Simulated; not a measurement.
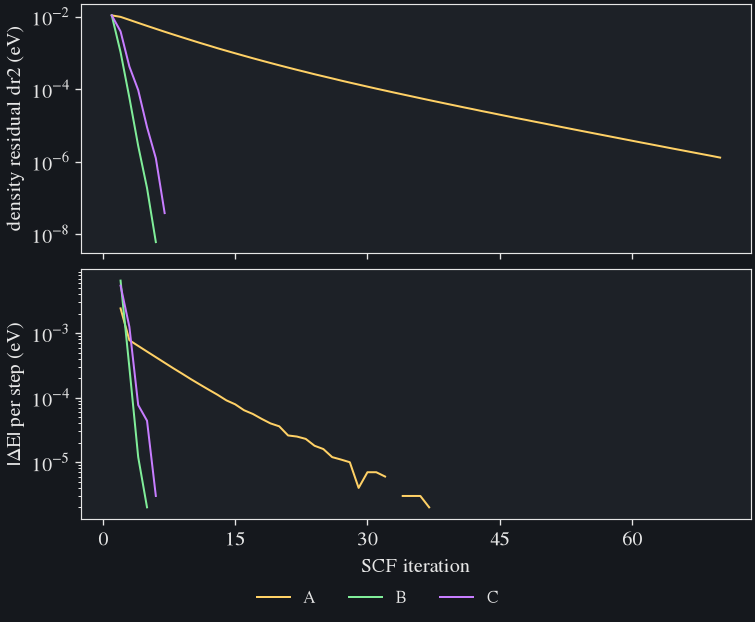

Several SCF runs on one cell, each with SCF settings of its own.
System: Li3In2 (R-3m, 5 atoms in the cell).
Method: DFT, PBEsol, PAW, plane waves, scalar-relativistic; cutoff 420 eV, 7×7×7 k-mesh, Gaussian smearing of 0.1 eV.
All start from atomic densities corrected by a trained network.

A: linear mixing, beta 0.05, no preconditioner
B: Broyden, beta 0.7, preconditioner local_kerker
C: default SCF settings

> How did each run end?

Run B converged in 6 iterations. Run C converged in 7 iterations. Run A stopped unconverged after 70 (slow but unfinished convergence).

The converged runs agree in energy within 1 meV per atom.

Run times: 3 timed runs behind this (inputs of 5 atoms; 1 unconverged or failed) lasted 3.1 to 13 s of wall time each, on 2 threads of Arm Neoverse V2. The hosts were shared with other jobs. The program was a development build.
